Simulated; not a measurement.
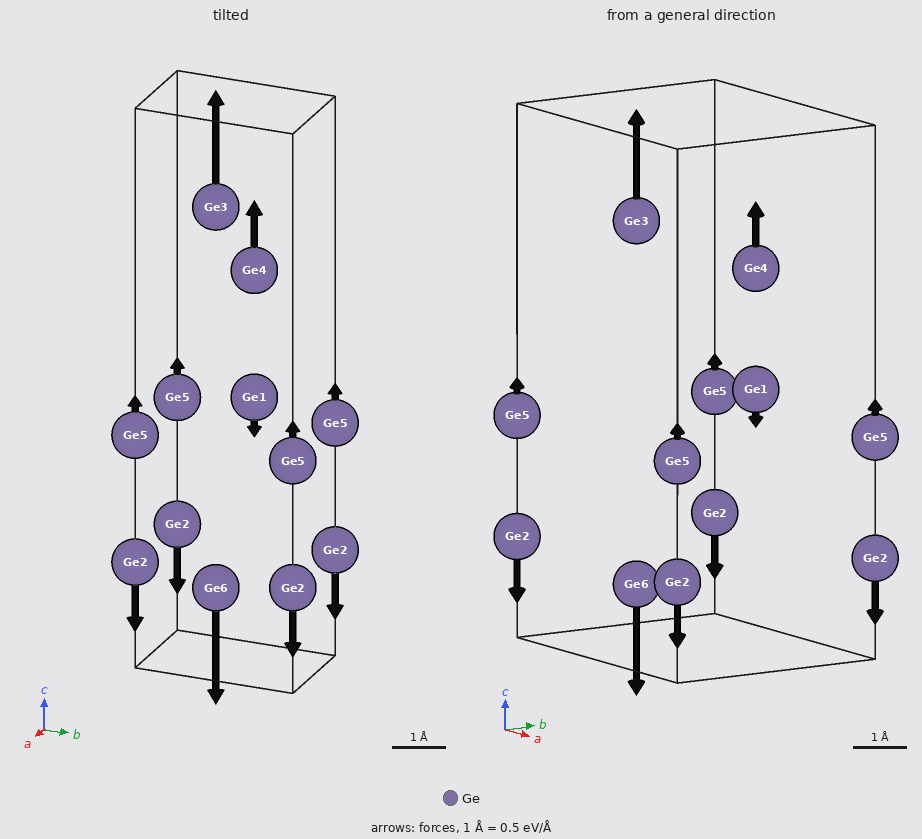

Structure drawing (spheres-only), viewed slightly off an axis and from a general direction. The frame is the simulation cell; atoms at its boundary are shown with their periodic copies. The arrows are the computed forces on the atoms.

System: Ge. Level of theory: DFT r2SCAN, scalar-relativistic, plane waves, PAW. Settings were a cutoff energy of 500 eV, a 10×10×4 sampling of the Brillouin zone, Gaussian smearing of 0.03 eV, no spin polarisation.

**Is the structure at rest?**

No. The atoms still feel forces of up to about 0.92 eV/Å, far above a usual threshold of 0.01 to 0.03 eV/Å.

**Which atom is pushed hardest?**

Ge3 and Ge6, about 0.92 eV/Å.

Source of the structure: a measured structure from the Crystallography Open Database. The crystal was then opened or pressed together across a cut. A calculation with the program used it as input.

Cost: a run of the r2SCAN single point behind this (6 atoms in its input) took 27 s of wall time on 2 threads of Arm Neoverse V1, with a peak memory of 0.88 GiB. The host was shared with other jobs. The program was a development build.
